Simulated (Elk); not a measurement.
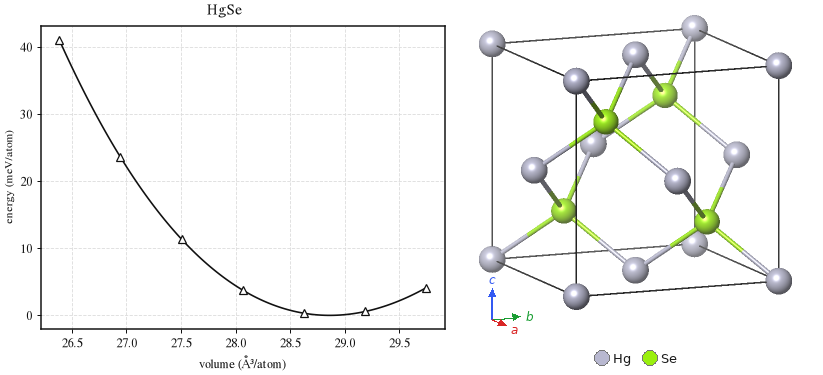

The plot gives the computed energy against volume for HgSe, space group F-43m (No. 216). The conventional cell is drawn beside the plot.

Starting cell:
```
Hg Se
1.0
     0.00000    3.03900    3.03900
     3.03900    0.00000    3.03900
     3.03900    3.03900    0.00000
Hg Se
1 1
Direct
  0.00000 0.00000 0.00000
  0.75000 0.75000 0.75000
```

Method: all-electron LAPW DFT, no spin polarisation; energies at scaled volumes of the given cell, shape and fractions fixed, counted from the fit's minimum, third-order Birch-Murnaghan fit (Elk 11.2.3 (patched build)). Level: PBEsol.

```json
{"setting": "k mesh", "value": "8×8×8"}
{"setting": "occupations", "value": "Fermi–Dirac"}
{"setting": "smearing width", "value": "0.05 eV"}
{"setting": "potentials", "value": "APW+lo converged"}
{"setting": "program settings", "value": "rgkmax 10"}
```

This calculation gives: equilibrium volume 28.86 Å³/atom and bulk modulus 51.7 GPa.

Now Hg is replaced by Be on all its sites, which gives BeSe in the same structure. What happens?

The equilibrium volume falls from 28.86 to 16.87 Å³/atom (−42 %) and the bulk modulus rises from 51.7 to 79.5 GPa (+54 %).

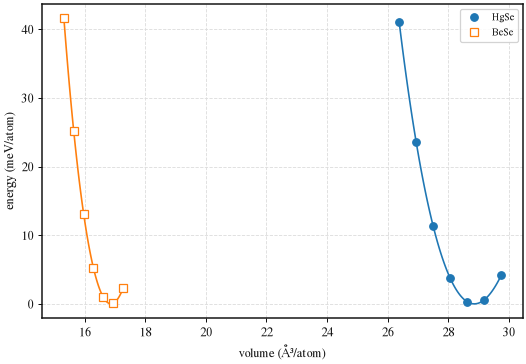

The two results together.

For HgSe, limits of the calculation: spin-orbit coupling left out, heavy elements.

V0 and the bulk modulus come from third-order Birch–Murnaghan fits.

Timing: of two timed runs behind this (PBEsol single point; inputs of 2 atoms), the shorter took 5.7 min of wall time and the longer 20 min, on 4 threads of Intel Xeon 6975P-C (Granite Rapids) or Intel Xeon at 2.5 GHz (Skylake/Cascade Lake). Launch command: `OMP_NUM_THREADS=4 elk`. The hosts were shared with other jobs.
